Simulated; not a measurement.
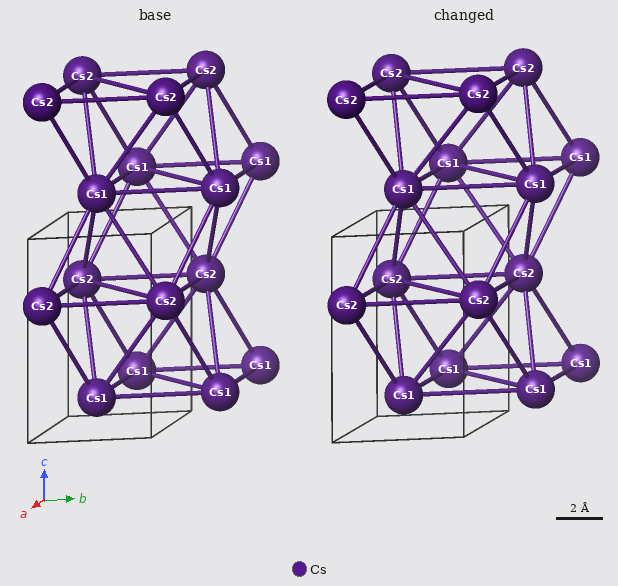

Left: a symmetric starting cell of Cs. Right: the same structure after one change, at the same scale. A ball-and-stick model of the cell of the calculation, repeated 2 × 2 × 2 with one cell outlined, seen slightly off an axis.

These are results of an electronic-structure code, DFT PBE, scalar-relativistic, plane waves, PAW, not measurements. Set-up: plane-wave cutoff 420 eV; k-point mesh 8 × 8 × 4; occupations gaussian; smearing width 0.1 eV; no spin polarisation.

Question: What distinguishes the right structure from the left one?

Answer: The cell is strained by +6.8 % along b, +0.9 % along c, −2.4 % along [2 1 0] (volume +5.1 %) and atoms are displaced by 0.24 Å relative to the cell: Cs1 0.24 Å along [−2 −1 0]. No relaxation follows. The starting cell wasn't computed here and needn't be at equilibrium, so the pressure needn't be due to the change alone.

Question: And its effect?

Answer: The pressure is −0.2 GPa (not all of it need come from the change, since the unchanged cell can be under pressure at this level too). The principal stresses (compression positive) are −0.2 GPa along b and −0.1 GPa across it. The largest forces, 0.032 eV/Å, act on Cs1 and Cs2. Near-neighbour distances before and after: Cs–Cs 5.566 → 5.564 to 5.945 Å, Cs–Cs 5.635 → 5.368 to 5.914 Å. The space group (tolerance 0.01 Å) goes from P6_3/mmc (No. 194) to C2/c (No. 15).

Time and hardware: the PBE single point behind this (2 atoms in its input) took 6.9 s of wall time on one thread (processor not recorded). The program was a development build.
